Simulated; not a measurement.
# Ca (Immm): further runs

One crystal, Ca, is run at these levels: RPBE, PBE; tasks: single point.

Everything below comes from runs of the program. Logs are shortened: lines on timing, memory, paths and dates and some standing lists are left out, and cuts for length are marked.

## Step 1: The structure

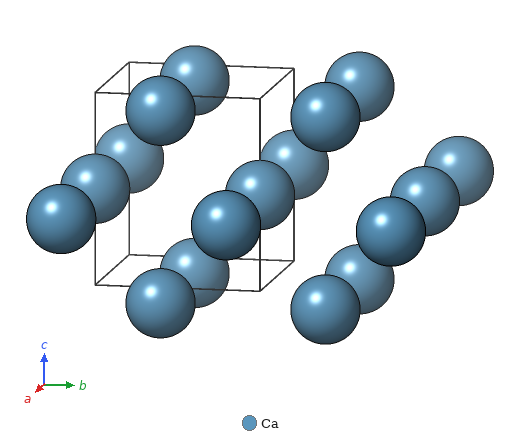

The structure, seen slightly off an axis (calcium blue).

This isn't the form of Ca at room conditions, which is fcc.

## Step 2: Single point, RPBE

File input.yaml:

```yaml
crystal:
  lattice:
    - [-2.09648746, 2.10173181, 2.44535246]
    - [2.09648746, -2.10173181, 2.44535246]
    - [2.09648746, 2.10173181, -2.44535246]
  atoms:
    - { symbol: Ca, position: [0.5, 0.5, 0.0] }
kpoints:
  mp_grid: { grid: [9, 9, 9] }
scf:
  occupations: { method: gaussian, width: 0.1 }
hamiltonian:
  xc: rpbe
  pseudopotentials: { kind: all_electron, lapw: { basis_error: 0.001 } }
output:
  forces: true
  stress: true
  eigenvalues: true
```

Potentials or basis: all-electron LAPW, scalar-relativistic.

Command:

```sh
> dft run input.yaml --threads 1 --pin off --max-ram 3072MiB --backend cpu --events-out ev --progress --plain --runs-dir out
```

Standard output:

```text
Warning: RAYON_NUM_THREADS=1 ignored (pool sized by the plan → 1); use --threads N
LAPW: plane waves up to 4.719 Å⁻¹, error target 1.0e-3 eV per atom; small_component_spin mean_spin; Ca in spheres of 1.923 Å, 10 of its electrons in bands, Dirac shells [] (how accurate: hamiltonian.pseudopotentials.lapw.basis_error, Limitations)
Engine: dft, aarch64-unknown-linux-gnu
Pseudopotentials: kind: all_electron
Pseudopotential: Ca, LAPW, valence charge 10, lapw/all_electron/scalar/gaussian/Ca, Koelling and Harmon's equation, gaussian nucleus
Functional definition: RPBE
  parameter kappa = 0.804
  parameter beta = 0.06672455060314922
  exchange = rpbe_x(kappa = kappa, mu = beta*pi^2/3)
  correlation = pbe_c(beta = beta)
Crystal: 1 atoms, lattice volume = 43.099 Å³
Basis set: ecut = 84.84270467220153 eV, 71 PW (Γ), exchange–correlation at level 2
Bands: 9, of which v1, the nominal top of the filled ones, is band 5 counted from 1 (4 counted from 0)
Symmetry: 8 space group operations
Space group: Immm (ITA 71), of the structure as read, at distance tolerance 3.5e-5 Å
k-points: 125 of 729
Non-local potential: Ca, projectors of the file, none
Initial density: superposition of atomic densities (chi_scale 0.1, normalization cell)
Initial wavefunctions: plane waves of lowest kinetic energy (no species holds an atomic orbital)
Functional: x = rpbe, c = pbe(β = 0.06672455060314922)
iter 1 solved again at ethr=1.02e-4 eV; its pass at ethr=1.00e-1 eV (dr2=1.02e-2 eV) is discarded
SCF iter   1: F=—  HF=-18518.808762 eV  |F-HF|=—  |Δ(HF+E_count)|=         —  Δρ=3.67e-3  dr2=1.00e-2  ethr=1.02e-4  ⟨swp⟩=3.2  Hψ=8915  notcnv=0
preconditioner: auto → Kerker (q_TF=auto, 2.139 Å⁻¹)  [metal: Δε(μ)=0.010 eV  Ē_g=3.461 eV  σ=0.100 eV  W_gap=0.05  n_scr=12 (ndim 8)  ℏωp=8.0 eV  f_vac=0.000  D(μ)=1.78/eV (n_scr^D=14)]
SCF iter   2: F=—  HF=-18518.813426 eV  |F-HF|=—  |Δ(HF+E_count)|=   4.66e-3  Δρ=2.94e-3  dr2=6.75e-3  ethr=1.00e-4  ⟨swp⟩=2.0  Hψ=3528  notcnv=0
SCF iter   3: F=—  HF=-18518.817239 eV  |F-HF|=—  |Δ(HF+E_count)|=   3.81e-3  Δρ=1.53e-3  dr2=2.04e-3  ethr=6.75e-5  ⟨swp⟩=2.0  Hψ=3522  notcnv=0
iter 4 solved again at ethr=1.66e-6 eV; its pass at ethr=2.04e-5 eV (dr2=1.66e-4 eV) is discarded
SCF iter   4: F=—  HF=-18518.817646 eV  |F-HF|=—  |Δ(HF+E_count)|=   4.07e-4  Δρ=4.16e-4  dr2=1.66e-4  ethr=1.66e-6  ⟨swp⟩=2.0  Hψ=5794  notcnv=0
SCF iter   5: F=—  HF=-18518.817676 eV  |F-HF|=—  |Δ(HF+E_count)|=   3.00e-5  Δρ=8.31e-5  dr2=5.06e-6  ethr=1.66e-6  ⟨swp⟩=2.0  Hψ=3522  notcnv=0
SCF iter   6: F=—  HF=-18518.817676 eV  |F-HF|=—  |Δ(HF+E_count)|=   8.88e-8  Δρ=3.23e-5  dr2=6.61e-7  ethr=5.06e-8  ⟨swp⟩=2.0  Hψ=3522  notcnv=0
SCF iter   7: F=-18518.817676 eV  HF=-18518.817676 eV  |F-HF|=4.35e-9  |Δ(HF+E_count)|=   7.52e-8  Δρ=4.19e-6  dr2=1.01e-8  ethr=6.61e-9  ⟨swp⟩=2.0  Hψ=3522  notcnv=0
SCF 1 converged in 7 iterations: F = -18518.817676 eV  dr2 = 1.01e-8
SCF converged after 7 iterations
Free energy (F): -18518.817676 eV
Harris-Foulkes:  -18518.817676 eV  (|F-HF|=4.35e-9)
Internal energy: -18518.808851 eV  (E = F + TS)
E sigma→0 (E₀):  -18518.813263 eV
Entropy (-TS):   -0.008825 eV (-8.825 meV/atom)
Fermi energy:    5.219278 eV
--- Per-component energies (eV) ---
  E_band       = -173.879361
  E_kinetic    = 18663.632263
  E_xc         = -987.585304
  E_electrostatic = -36194.855810  (all electrons and nuclei)
  E_smearing   = -0.008825  (= −TS)
  E_closure    = 0.000000  (closes the sum)
  E_atoms      = -18517.103398  (free atoms, spherical and without spin; not in F)
  Σ components = -18518.817676   (vs F -18518.817676, Δ=0.00e0)
  Basis errors (estimates in eV, not in F): energy 3.3e-4 per atom: plane waves 3.2e-4 (1.7e-4 summed), levels above the bands 0.0e0, relativity 5.5e-9, radial functions 1.0e-5, core shells 1.4e-10; eigenvalues (radial functions only) 1.6e-6; not estimated: angular momenta, meshes, grids; target (lapw.basis_error) 1.0e-3; muffin-tin radii Ca 1.923 Å
--- Forces (eV/Å), atoms counted from 1 ---
  atom   1  Ca     0.00000000     0.00000000     0.00000000
  max |Σ_I F_I| component: 3.08e-33 eV/Å
--- Stress (GPa, compression-positive) ---
        0.412255       0.000000       0.000000
        0.000000       0.388603       0.000000
        0.000000       0.000000       0.653094
  P = ⅓ Tr σ = 0.4847 GPa (4.847 kbar)
--- Band table (eV; the first three rows and the last of 125) ---
  k-point 0: bands = ["-37.0256", "-17.8847", "-17.8842", "-17.8730", "1.2152", "7.4123", "7.4255", "8.0035", "8.1152"]
  k-point 1: bands = ["-37.0239", "-17.8990", "-17.8861", "-17.8789", "1.4559", "7.2265", "7.5767", "7.8488", "8.1707"]
  k-point 2: bands = ["-37.0198", "-17.9353", "-17.8938", "-17.8901", "2.1471", "6.8012", "7.2612", "8.0348", "8.3538"]
  k-point 124: bands = ["-37.0045", "-17.9819", "-17.9604", "-17.9561", "5.1780", "5.4989", "7.4296", "8.8082", "9.3353"]
```

Run time: 4.5 s. Hardware: 1 thread of Arm Neoverse V1, shared host; peak memory 0.22 GiB.

What came out:

* Free energy: -18518.8177 eV
* Pressure: 0.5 GPa
* Band gap on the k mesh: none (metal or under the smearing width)

Levels at points of the mesh, in eV from the Fermi level:
| k point | band 3 | band 4 | band 5 | band 6 | band 7 | band 8 |
| --- | --- | --- | --- | --- | --- | --- |
| (0.00, 0.00, 0.00) | -23.10 | -23.09 | -4.00 | 2.19 | 2.21 | 2.78 |

## Step 3: Single point, PBE

Changes to input.yaml since step 2:

```diff
@@ -10,5 +10,5 @@
 scf:
-  occupations: { method: gaussian, width: 0.1 }
+  occupations: { method: gaussian, width: 0.02 }
 hamiltonian:
-  xc: rpbe
+  xc: pbe
   pseudopotentials: { kind: all_electron, lapw: { basis_error: 0.001 } }
```

Potentials or basis: all-electron LAPW, scalar-relativistic.

Command:

```sh
> dft run input.yaml --threads 1 --pin off --max-ram 3072MiB --backend cpu --events-out ev --progress --plain --runs-dir out
```

Run time: 4.5 s. Hardware: 1 thread of Arm Neoverse V1, shared host; peak memory 0.22 GiB.

It converged, with:

- Free energy: -18514.4536 eV
- Pressure: -0.4 GPa
- Band gap on the k mesh: none (metal or under the smearing width)

Stress tensor (GPa, compression positive):
```
-0.50  0.00  0.00
 0.00 -0.47  0.00
 0.00  0.00 -0.27
```

Levels at points of the mesh, in eV from the Fermi level:
| k point | band 2 | band 3 | band 4 | band 5 | band 6 | band 7 | band 8 | band 9 |
| --- | --- | --- | --- | --- | --- | --- | --- | --- |
| (0.00, 0.00, 0.00) | -23.03 | -23.02 | -23.01 | -4.01 | 2.15 | 2.16 | 2.74 | 2.86 |
